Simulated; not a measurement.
Read the following structure.

```
Rb Sn Cl
1.0
    10.10168    0.00000    0.00000
     0.00000   10.10168    0.00000
     0.00000    0.00000   10.10168
Rb Sn Cl
8 4 24
Direct
  0.25000 0.75000 0.75000
  0.25000 0.25000 0.75000
  0.25000 0.25000 0.25000
  0.25000 0.75000 0.25000
  0.75000 0.75000 0.25000
  0.75000 0.25000 0.25000
  0.75000 0.25000 0.75000
  0.75000 0.75000 0.75000
  0.00000 0.00000 0.00000
  0.00000 0.50000 0.50000
  0.50000 0.00000 0.50000
  0.50000 0.50000 0.00000
  0.50000 0.25789 0.00000
  0.50000 0.00000 0.74211
  0.00000 0.00000 0.75789
  0.50000 0.74211 0.00000
  0.75789 0.00000 0.00000
  0.24211 0.00000 0.00000
  0.50000 0.75789 0.50000
  0.50000 0.50000 0.24211
  0.00000 0.50000 0.25789
  0.50000 0.24211 0.50000
  0.75789 0.50000 0.50000
  0.24211 0.50000 0.50000
  0.00000 0.25789 0.50000
  0.00000 0.00000 0.24211
  0.50000 0.00000 0.25789
  0.00000 0.74211 0.50000
  0.25789 0.00000 0.50000
  0.74211 0.00000 0.50000
  0.00000 0.75789 0.00000
  0.00000 0.50000 0.74211
  0.50000 0.50000 0.75789
  0.00000 0.24211 0.00000
  0.25789 0.50000 0.00000
  0.74211 0.50000 0.00000
```

Work out the structure from the coordinates.

Its composition is Rb₂SnCl₆. The structure has Fm-3m (No. 225) symmetry and a face-centred cubic lattice. Content of the cell: 8 Rb, 4 Sn, 24 Cl (Z = 4). The polyhedra are SnCl6 octahedra; they share no atoms with one another. About every Rb there are twelve Cl in a cuboctahedral arrangement at 3.57 Å. Each Sn has six Cl in an octahedral arrangement at 2.45 Å. About every Cl there are four Rb and one Sn in a distorted square pyramidal arrangement (3.57 Å to Rb, 2.45 Å to Sn). With all bonds counted the structure is a three-dimensional framework. Leaving out the bonds to Rb, what remains is separate SnCl6 groups.

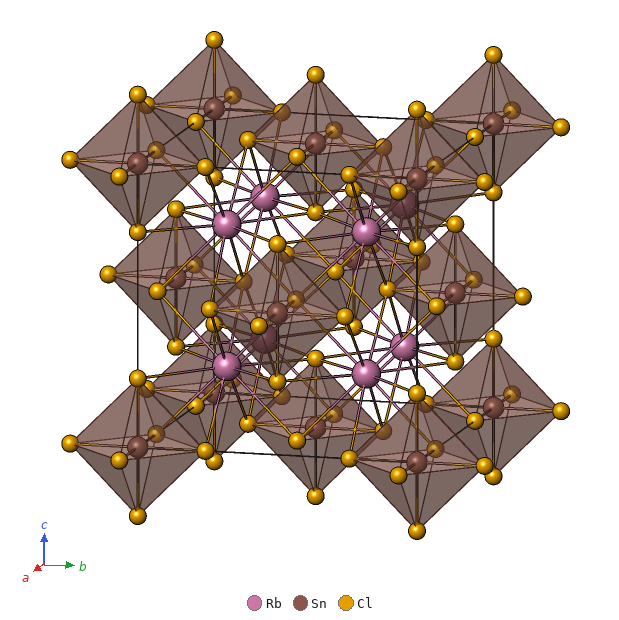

The crystal in a polyhedral representation, seen slightly off an axis. One conventional unit cell is framed, with atoms on its boundary repeated. Some neighbours outside the box are added. Colours: rubidium pink, tin brown, chlorine orange.

Its origin is a structure listed in the Materials Project. This is the structure after a relaxation with DFT, PBEsol, plane waves, PAW.

Timing: the PBEsol relaxation behind this (9 atoms in its input) took 6.5 s of wall time on 4 threads of Arm Neoverse V1, with a peak memory of 0.68 GiB. Command: `dft run input.yaml --threads 4 --pin off --max-ram 4608MiB --backend cpu --events-out ev --progress --plain --runs-dir out`. The host was shared, so the time is rough. The program was a development build.
